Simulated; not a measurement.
The structure in question:

```yaml
crystal:
  lattice:
    - [5.17848, 0.00000, 0.00000]
    - [0.00000, 3.65162, 0.00000]
    - [-1.18822, 0.00000, 9.12082]
  atoms:
    - { symbol: Zr, position: [0.28476, 0.75000, 0.65179] }
    - { symbol: Zr, position: [0.71524, 0.25000, 0.34821] }
    - { symbol: S, position: [0.87426, 0.75000, 0.17591] }
    - { symbol: S, position: [0.12574, 0.25000, 0.82409] }
    - { symbol: S, position: [0.23786, 0.25000, 0.44721] }
    - { symbol: S, position: [0.76214, 0.75000, 0.55279] }
    - { symbol: S, position: [0.52338, 0.25000, 0.82381] }
    - { symbol: S, position: [0.47662, 0.75000, 0.17619] }
```

Before looking at a picture, describe the arrangement of atoms.

Answer. The formula is ZrS₃. It belongs to space group P2_1/m (No. 11) and has a primitive monoclinic lattice. Counting shared atoms by their share gives 2 Zr, 6 S, or 8 atoms. Each Zr is bonded to eight S at 2.61 to 2.74 Å. S takes three kinds of site: 2e with two Zr and one S in a trigonal pyramidal arrangement (2.62 Å to Zr, 2.06 Å to S); 2e with four Zr at 2.61 to 2.74 Å; 2e with two Zr and one S in a trigonal pyramidal arrangement (2.62 Å to Zr, 2.06 Å to S). Not all metal-metal contacts are counted. The bonds build ZrS3 layers parallel to (001).

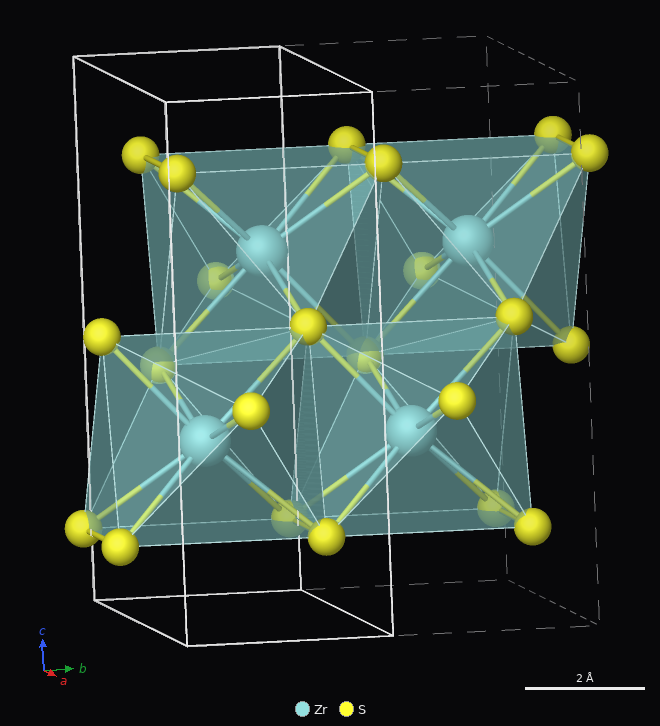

Polyhedral representation of a periodic structure, projected slightly off an axis. The solid frame is a single conventional unit cell within a 1×2×1 block. Some atoms of the next cells are drawn as well.

The cell started as a structure listed in the Materials Project. Earlier steps of the study, as a rule a relaxation of our own, may have changed the cell and positions, so they can lie some per cent off the listed ones. It went into a calculation with the program.

A run of the r2SCAN single point behind this (8 atoms in its input) took 10 s (wall time) on 2 threads of Arm Neoverse V2, with a peak memory of 0.8 GiB. The command was `dft run input.yaml --threads 2 --pin off --max-ram 5120MiB --backend cpu --events-out ev --progress --plain --runs-dir out`. The host was shared with other jobs. The program was a development build.
